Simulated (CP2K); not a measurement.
**A series of single points on CdTe**

System: CdTe (4 atoms in the cell).
Method: Kohn-Sham DFT of a periodic cell, PBE, GTH-PBE with UZH-TZVP basis, no spin polarisation (CP2K 2026.2).

The 6 runs differ only in the geometry, by an even scaling of the cell at fixed fractional positions. The structure derives from a Materials Project entry.

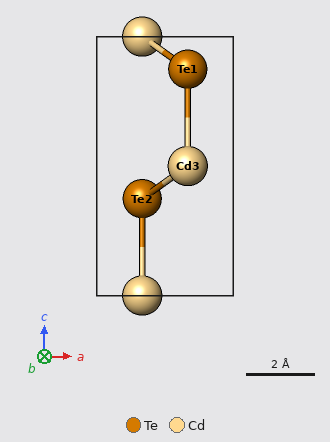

Figure 1. The structure of run 4 (ball-and-stick view of the cell of the calculation, along the b axis; atoms are numbered from 1 in the order of the input).

## Input of run 4
```
&GLOBAL
  PROJECT cdte_eos
  RUN_TYPE ENERGY_FORCE
  PRINT_LEVEL LOW
&END GLOBAL
&FORCE_EVAL
  METHOD QS
  STRESS_TENSOR ANALYTICAL
  &DFT
    BASIS_SET_FILE_NAME BASIS_MOLOPT_UZH
    POTENTIAL_FILE_NAME POTENTIAL_UZH
    WFN_RESTART_FILE_NAME previous-RESTART.kp
    &MGRID
      CUTOFF 450
      REL_CUTOFF 60
      NGRIDS 4
    &END MGRID
    &QS
      METHOD GPW
      EPS_DEFAULT 1.0E-10
    &END QS
    &KPOINTS
      SCHEME MONKHORST-PACK 7 7 4
      GAMMA_CENTERED T
      SYMMETRY T
      SYMMETRY_BACKEND SPGLIB
    &END KPOINTS
    &SCF
      SCF_GUESS RESTART
      EPS_SCF 1.0E-6
      MAX_SCF 100
      ADDED_MOS 14
      CHOLESKY OFF
      EPS_EIGVAL 1.0E-7
      &DIAGONALIZATION ON
        ALGORITHM STANDARD
      &END DIAGONALIZATION
      &MIXING ON
        METHOD BROYDEN_MIXING
        ALPHA 0.4
        BETA 1.5
        NBUFFER 8
      &END MIXING
      &SMEAR ON
        METHOD FERMI_DIRAC
        ELECTRONIC_TEMPERATURE [K] 580.226
      &END SMEAR
    &END SCF
    &XC
      &XC_FUNCTIONAL
        &GGA_X_PBE
        &END GGA_X_PBE
        &GGA_C_PBE
        &END GGA_C_PBE
      &END XC_FUNCTIONAL
    &END XC
    &PRINT
      &KPOINTS ON
      &END KPOINTS
      &MULLIKEN ON
      &END MULLIKEN
      &MO ON
        ENERGIES T
        OCCUPATION_NUMBERS T
        &EACH
          QS_SCF 0
        &END EACH
        ADD_LAST NUMERIC
      &END MO
    &END PRINT
  &END DFT
  &SUBSYS
    &CELL
      A 4.6639519369 0.0000000000 0.0000000000
      B -2.3319759684 4.0391008593 0.0000000000
      C 0.0000000000 0.0000000000 7.6527808803
      PERIODIC XYZ
    &END CELL
    &COORD
      SCALED
      Te  0.6666666667 0.3333333333 0.8746354400
      Te  0.3333333333 0.6666666667 0.3746354400
      Cd  0.6666666667 0.3333333333 0.5003645600
      Cd  0.3333333333 0.6666666667 0.0003645600
    &END COORD
    &KIND Te
      BASIS_SET TZVP-MOLOPT-PBE-GTH-q6
      POTENTIAL GTH-PBE-q6
    &END KIND
    &KIND Cd
      BASIS_SET TZVP-MOLOPT-PBE-GTH-q12
      POTENTIAL GTH-PBE-q12
    &END KIND
    &PRINT
      &ATOMIC_COORDINATES ON
      &END ATOMIC_COORDINATES
      &CELL ON
      &END CELL
    &END PRINT
  &END SUBSYS
  &PRINT
    &FORCES ON
    &END FORCES
    &STRESS_TENSOR ON
    &END STRESS_TENSOR
  &END PRINT
&END FORCE_EVAL
```

Command:
```bash
OMP_NUM_THREADS=1 cp2k.psmp -i cdte_eos.inp -o cdte_eos.out
```

Lattice vectors (Å) and fractional positions of run 4:
```
   4.663952    0.000000    0.000000
  -2.331976    4.039101    0.000000
   0.000000    0.000000    7.652781
Te  0.666667  0.333333  0.874635
Te  0.333333  0.666667  0.374635
Cd  0.666667  0.333333  0.500365
Cd  0.333333  0.666667  0.000365
```

Run 5 differs from it as follows:
```diff
-      A 4.6639519369 0.0000000000 0.0000000000
-      B -2.3319759684 4.0391008593 0.0000000000
-      C 0.0000000000 0.0000000000 7.6527808803
+      A 4.6942381877 0.0000000000 0.0000000000
+      B -2.3471190938 4.0653295219 0.0000000000
+      C 0.0000000000 0.0000000000 7.7024756551
```

## Results, with one run withheld

```tsv
run	volume per atom (Å³)	free energy per atom, from the lowest run given (meV)	pressure (GPa)	gap on the mesh (eV)
1	33.214	41.52	4.39	0.89
2	33.921	24.66	3.28	0.83
3	34.628	12.44	2.28	0.76
4	36.041	0.00	0.60	0.64
5	36.748	?	?	?
6	37.454	0.84	−0.75	0.52
```

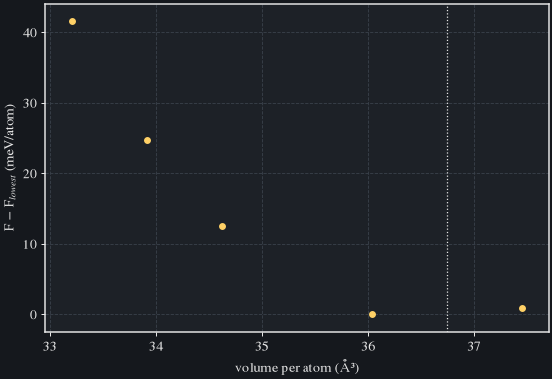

Figure 2. Free energy per atom of the runs given; the dotted line marks run 5.

Estimate the energy of run 5 from the others.

A cubic polynomial in V^(−2/3) (the Birch–Murnaghan form), fitted to the 5 runs given, misses them by under 0.01 meV per atom. With x = V^(−2/3) − 0.09346 Å⁻², it reads F = 7.7099 + 6322 x + 1.1475e+06 x² + 4.6938e+06 x³ (meV per atom). At run 5 it gives −1.06 meV per atom, and the run itself gives −1.06. The slope of the fit gives a pressure −dF/dV of −0.11 GPa there, and the run prints −0.11 GPa. The fit has its minimum at 36.635 Å³ per atom, where V d²F/dV² gives 35.4 GPa. Cell shape and fractional positions are held, so this is the stiffness under even scaling; the relaxed bulk modulus wasn't computed. The gap on the mesh goes, without turning, from 0.89 eV in run 1 to 0.52 eV in run 6; run 5 has 0.58 eV. These are gaps of this functional on this mesh, which can miss the band edges; they aren't the measured gap.

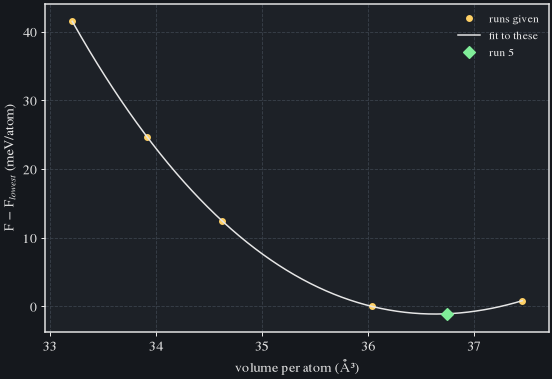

Figure 3. The fit and the withheld run.

## Some lines of the output (run 5)
```
[...]
 CELL| Volume [angstrom^3]:                                           146.991158
 CELL_REF| Volume [angstrom^3]:                                       146.991158
                        Smear method:                                FERMI_DIRAC
  Step     Update method      Time    Convergence         Total energy    Change
  Fermi energy:                                                 0.10035384919543
  Total energy:                                              -108.53310759113586
  Total energy (extrapolated to T->0):                       -108.53310683505367
 MO| E(Fermi):            0.100354 a.u.          2.730767 eV
```

Time and hardware: 6 timed runs behind this (PBE single point; inputs of 4 atoms) took 24 to 29 s of wall time each (median 26 s), on one thread of Arm Neoverse V1. The hosts were shared, so the times are rough.
